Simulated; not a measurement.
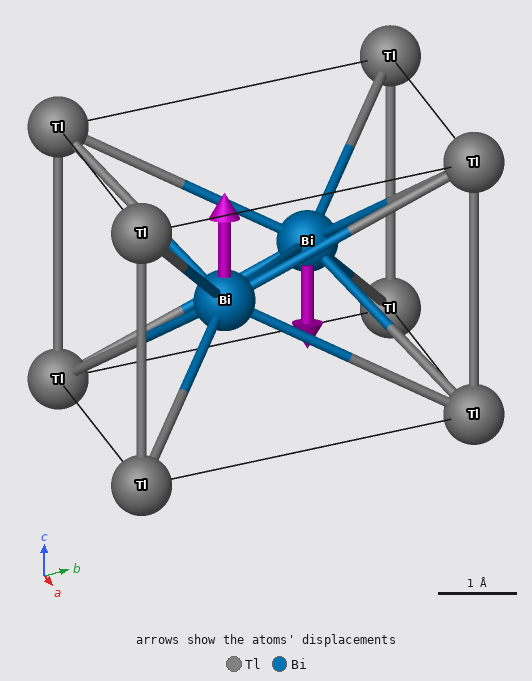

One vibrational mode of crystalline TlBi₂ at the zone centre. The purple arrows give the relative displacements of the atoms. A ball-and-stick model of the cell of the calculation, seen slightly off an axis.

Theory: DFT PBEsol, scalar-relativistic, plane waves, PAW. Settings: plane-wave cutoff 420 eV; k-point mesh 12 × 12 × 12; occupations fermi dirac; smearing width 0.15 eV; no spin polarisation.

The frequencies depend somewhat on the k-mesh and the smearing.

> Give the symmetry, activity and frequency of this mode.

This is the B₁g mode at 0.80 THz, the lowest optical level, silent by symmetry (neither infrared- nor Raman-active). The Tl atoms stay at rest; all motion is along c; atoms of one kind move against one another, with no net shift of their sublattice.

Run time: the PBEsol phonon run behind this took 5.9 min (wall time) on one thread of Arm Neoverse V1, with a peak memory of 2.6 GiB. The host was shared with other jobs. The program was a development build.
